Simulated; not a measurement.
# Run report: ZrAg, single-point calculation

ZrAg (4 atoms in the cell), computed with DFT, PBE, plane waves, PAW, no spin polarisation.

The structure derives from an entry of the Crystallography Open Database.

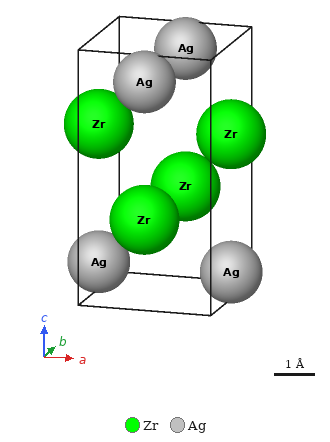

The input geometry (spheres-only view of the cell of the calculation, seen slightly off an axis).

**The input**
```yaml
crystal:
  lattice:
    - [3.46768788, 0.0, 0.0]
    - [0.0, 3.46768788, 0.0]
    - [0.0, 0.0, 6.60240573]
  atoms:
    - { symbol: Zr, position: [0.0, 0.5, 0.645] }
    - { symbol: Zr, position: [0.5, 0.0, 0.355] }
    - { symbol: Ag, position: [0.0, 0.5, 0.105] }
    - { symbol: Ag, position: [0.5, 0.0, 0.895] }
basis:
  ecutwfc: 420
kpoints:
  mp_grid: { grid: [12, 12, 6] }
hamiltonian:
  xc: pbe
scf:
  occupations: { method: fermi_dirac, width: 0.2 }
  mixing: { algorithm: broyden, beta: 0.2 }
output:
  forces: true
  eigenvalues: true
  stress: true
```

Hardware: 1 thread of an x86-64 CPU, shared host.

Launch command:
```bash
dft run input.yaml --threads 1 --pin off --max-ram 1331MiB --backend cpu --events-out ev --progress --plain --runs-dir out
```

**The program's output**
```
band count auto-derived: 40 (N_el = 62.0; filled up to band 31; 38 by the electrons, moments and atoms)
Engine: dft, x86_64-unknown-linux-gnu
Pseudopotentials: kind: paw
Pseudopotential: Zr, paw, valence charge 12, recommended cutoff 420 eV (normal), Zr.paw
Pseudopotential: Ag, paw, valence charge 19, recommended cutoff 420 eV (normal), Ag.paw
Functional definition: PBE
  parameter kappa = 0.804
  parameter beta = 0.06672455060314922
  exchange = pbe_x(kappa = kappa, mu = beta*pi^2/3)
  correlation = pbe_c(beta = beta)
Crystal: 4 atoms, lattice volume = 79.393 Å³
Basis set: ecut = 420 eV, 1555 PW (Γ), exchange–correlation on 48×48×90 points (8 copies of the dense FFT grid, shifted against one another)
Bands: 40, of which v1, the nominal top of the filled ones, is band 31 counted from 1 (30 counted from 0)
Symmetry: 16 space group operations
Space group: P4/nmm (ITA 129), of the structure as read, at distance tolerance 4.3e-5 Å
k-points: 112 of 864
Non-local potential: Zr, projectors of the file, l = 0: 3, l = 1: 2, l = 2: 2, l = 3: 2
Non-local potential: Ag, projectors of the file, l = 0: 3, l = 1: 2, l = 2: 2, l = 3: 1
PAW form: soft (Blöchl's): semilocal exchange-correlation on the pseudo side does not see the compensation charge
PAW one-centre angular grid: Zr, 590 points (default); XC on 64 Gauss nodes
PAW one-centre angular grid: Ag, 590 points (default); XC on 64 Gauss nodes
Initial density: superposition of atomic densities (neutral atoms: chi_scale 0, normalization atom), corrected by the library's trained network
Initial wavefunctions: pseudopotential atomic-orbital guess
Functional: x = pbe(κ = 0.804, μ = 0.2195149727645171), c = pbe(β = 0.06672455060314922)
SCF iter   1: F=—  HF=-23549.431476 eV  |F-HF|=—  |Δ(HF+E_count)|=         —  Δρ=3.41e-3  dr2=1.51e-2  ethr=1.77e-3  ⟨swp⟩=4.3  Hψ=13625  notcnv=0
preconditioner: auto → Kerker (q_TF=auto, 2.618 Å⁻¹)  [metal: Δε(μ)=0.020 eV  Ē_g=6.876 eV  σ=0.200 eV  W_gap=0.02  n_scr=20 (ndim 8)  ℏωp=22.8 eV  f_vac=0.000  D(μ)=2.35/eV (n_scr^D=16)]
SCF iter   2: F=—  HF=-23549.432505 eV  |F-HF|=—  |Δ(HF+E_count)|=   1.03e-3  Δρ=2.86e-3  dr2=1.19e-2  ethr=2.43e-5  ⟨swp⟩=1.2  Hψ=5403  notcnv=0  κ⁻¹=1.0e0(r=1)
SCF iter   3: F=—  HF=-23549.432323 eV  |F-HF|=—  |Δ(HF+E_count)|=   1.82e-4  Δρ=1.15e-3  dr2=1.41e-3  ethr=1.91e-5  ⟨swp⟩=2.0  Hψ=6125  notcnv=0  κ⁻¹=9.6e-4(r=2)
SCF iter   4: F=—  HF=-23549.432141 eV  |F-HF|=—  |Δ(HF+E_count)|=   1.82e-4  Δρ=3.24e-4  dr2=2.38e-4  ethr=2.27e-6  ⟨swp⟩=2.0  Hψ=5630  notcnv=0  κ⁻¹=2.3e-4(r=3)
SCF iter   5: F=—  HF=-23549.432081 eV  |F-HF|=—  |Δ(HF+E_count)|=   6.03e-5  Δρ=3.71e-4  dr2=5.14e-5  ethr=3.83e-7  ⟨swp⟩=2.0  Hψ=4876  notcnv=0  κ⁻¹=1.9e-4(r=4)
SCF iter   6: F=—  HF=-23549.432101 eV  |F-HF|=—  |Δ(HF+E_count)|=   2.02e-5  Δρ=7.82e-5  dr2=3.59e-6  ethr=8.29e-8  ⟨swp⟩=2.9  Hψ=8241  notcnv=0  κ⁻¹=4.2e-6(r=5)
SCF iter   7: F=—  HF=-23549.432101 eV  |F-HF|=—  |Δ(HF+E_count)|=   2.39e-7  Δρ=6.30e-5  dr2=2.21e-6  ethr=5.79e-9  ⟨swp⟩=2.0  Hψ=6010  notcnv=0  κ⁻¹=2.2e-6(r=6)
SCF iter   8: F=-23549.432102 eV  HF=-23549.432102 eV  |F-HF|=4.96e-8  |Δ(HF+E_count)|=   2.59e-7  Δρ=1.28e-5  dr2=7.07e-8  ethr=1.61e-10  ⟨swp⟩=3.0  Hψ=17784  notcnv=0
SCF 1 converged in 8 iterations: F = -23549.432102 eV  dr2 = 7.07e-8
  greatest PAW one-centre occupation: 1.001 electrons in one spin orbital (limit 2), on the Ag atom at site 3 (counted from 0), in its partial waves of l = 0
SCF converged after 8 iterations
Stability not checked: this state was not tested for a lower state beside it, because the mixer in use, unlike msr1, does not test its closes by its own steps (another_mixer; see scf.mixing.algorithm and scf.lower_state_search)
Free energy (F): -23549.432102 eV
Harris-Foulkes:  -23549.432102 eV  (|F-HF|=4.96e-8)
Internal energy: -23549.113349 eV  (E = F + TS)
E sigma→0 (E₀):  -23549.272726 eV
Entropy (-TS):   -0.318752 eV (-79.688 meV/atom)
Fermi energy:    15.888985 eV
--- Per-component energies (eV) ---
  E_band       = -700.599463
  E_kinetic    = 1719.406084
  E_local      = -6919.147251  (includes V_loc(G=0)·N_el)
  E_nonlocal   = 315.625636
  E_hartree    = 3007.914847
  E_xc         = -694.643573
  E_vxc        = -853.811599  (∫ρ·V_xc dr)
  E_paw        = -13708.471572  (= ΣΔE_a)
  E_vpaw       = -978.512646  (= ΣTr[D̂ρ^β])
  E_aug_tail   = 0.000668  (compensation charges beyond the density's cutoff)
  E_ewald      = -7269.798188
  E_smearing   = -0.318752  (= −TS)
  E_closure    = -0.000000  (closes the sum)
  Σ components = -23549.432102   (vs F -23549.432102, Δ=0.00e0)
--- Forces (eV/Å), atoms counted from 1 ---
  atom   1  Zr     0.00000000     0.00000000    -0.08785783
  atom   2  Zr     0.00000000     0.00000000     0.08785783
  atom   3  Ag     0.00000000     0.00000000     0.43335651
  atom   4  Ag     0.00000000     0.00000000    -0.43335651
  max |Σ_I F_I| component: 0.00e0 eV/Å
--- Stress (GPa, compression-positive) ---
        2.819856       0.000000       0.000000
        0.000000       2.819856       0.000000
        0.000000       0.000000       3.007993
  P = ⅓ Tr σ = 2.8826 GPa (28.826 kbar)
--- Band table (eV; the first three rows and the last of 112) ---
  k-point 0: bands = ["-76.7558", "-76.7394", "-40.2373", "-40.2285", "-40.2285", "-40.1988", "-40.1553", "-40.1553", "-33.1132", "-32.9845", "-11.3432", "-11.0887", "-11.0887", "-10.9505", "-10.7938", "-10.7938", "8.7565", "9.5576", "9.8016", "10.4199", "10.7132", "10.7132", "10.9182", "11.1894", "11.2626", "11.2626", "11.8926", "12.4192", "13.8004", "14.3770", "16.7005", "16.7005", "16.8975", "17.4955", "18.1599", "19.3010", "19.3010", "19.3688", "19.9701", "22.0412"]
  k-point 1: bands = ["-76.7558", "-76.7394", "-40.2373", "-40.2285", "-40.2285", "-40.1988", "-40.1553", "-40.1553", "-33.1131", "-32.9847", "-11.3422", "-11.0888", "-11.0888", "-10.9521", "-10.7937", "-10.7937", "8.8554", "9.5650", "9.8324", "10.4210", "10.7110", "10.7110", "10.9075", "11.1716", "11.2680", "11.2680", "11.8905", "12.0797", "13.8989", "14.3918", "16.7666", "16.7666", "16.8993", "17.7438", "18.1643", "18.9811", "18.9811", "19.3324", "19.9672", "22.5493"]
  k-point 2: bands = ["-76.7558", "-76.7394", "-40.2373", "-40.2285", "-40.2285", "-40.1988", "-40.1553", "-40.1553", "-33.1127", "-32.9850", "-11.3402", "-11.0891", "-11.0891", "-10.9554", "-10.7934", "-10.7934", "9.0983", "9.5802", "9.8942", "10.4232", "10.7067", "10.7067", "10.8764", "11.1361", "11.2785", "11.2785", "11.4968", "11.8863", "13.9688", "14.4211", "16.9031", "16.9407", "16.9407", "18.1733", "18.2758", "18.4339", "18.4339", "19.2909", "19.9613", "22.9630"]
  k-point 111: bands = ["-76.7470", "-76.7470", "-40.2462", "-40.2462", "-40.2166", "-40.2166", "-40.1532", "-40.1532", "-33.0140", "-33.0140", "-11.3795", "-11.3795", "-11.0996", "-11.0996", "-10.9406", "-10.9406", "9.9465", "9.9465", "10.2457", "10.2457", "10.8569", "10.8569", "11.1641", "11.1641", "11.6221", "11.6221", "13.5469", "13.5469", "14.7047", "14.7047", "15.0631", "15.0631", "17.6619", "17.6619", "19.5585", "19.5585", "20.2005", "20.2005", "21.2601", "21.2601"]
```

**Key numbers**

```tsv
quantity	value
outcome	converged
space group (tolerance 0.01 Å)	P4/nmm (129)
electrons treated	62
free energy	−23549.4321 eV
Fermi energy	15.889 eV
gap on the k-point mesh	none (metallic)
pressure	2.88 GPa
largest force (length of the vector)	0.433 eV/Å
wall time	6.3 s
peak memory	0.57 GiB
```

Settings chosen away from the usual ones: scf.mixing.algorithm set to broyden; scf.mixing.beta set to 0.2; scf.occupations.method set to fermi_dirac (from gaussian); scf.occupations.width set to 0.2 (from 0.1). These settings are looser than, or depart from, a standard set-up, so the numbers are not reference values for this system.
